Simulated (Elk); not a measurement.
Here is a crystal structure:

```cif
data_structure
_symmetry_space_group_name_H-M 'F m -3 m'
_symmetry_Int_Tables_number 225
_cell_length_a 5.0516
_cell_length_b 5.0516
_cell_length_c 5.0516
_cell_angle_alpha 90.000
_cell_angle_beta 90.000
_cell_angle_gamma 90.000
_cell_volume 128.91
loop_
_atom_site_label
_atom_site_type_symbol
_atom_site_symmetry_multiplicity
_atom_site_Wyckoff_symbol
_atom_site_fract_x
_atom_site_fract_y
_atom_site_fract_z
_atom_site_occupancy
Nd1 Nd 4 a 0.00000 0.00000 0.00000 1
O1 O 4 b 0.50000 0.00000 0.00000 1
```

Interpret the file: composition, symmetry and coordination.

Answer. Chemical formula NdO. The space group is Fm-3m (No. 225); the lattice is face-centred cubic. The arrangement is known as rock salt (NaCl type). One cell contains 4 Nd, 4 O, 8 atoms in all. Nd is linked to six O in an octahedral arrangement at 2.53 Å. The coordination shell of O holds six Nd in an octahedral arrangement at 2.53 Å. The bonds build a three-dimensional framework.

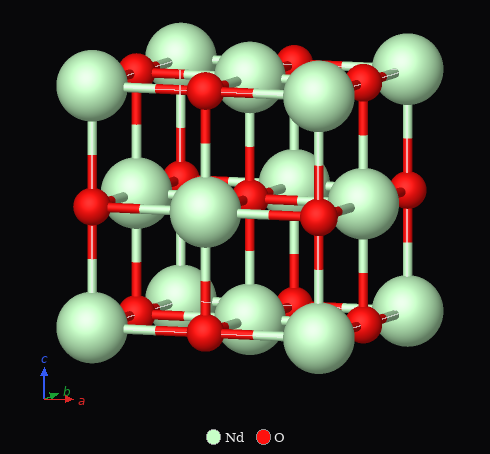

The figure gives a ball-and-stick picture of the atoms, viewed slightly off an axis. The conventional unit cell is outlined; an atom on or near a face, edge or corner is repeated at each equivalent position.

Provenance: a structure listed in the Materials Project. Earlier steps of the study may have refined or changed the cell and positions. Elk was used for an electronic-structure calculation on it.

Time and hardware: the Elk run behind this (2 atoms in its input) needed 4.9 min (wall time) on one thread (processor not recorded). Launch command: `OMP_NUM_THREADS=1 elk`.
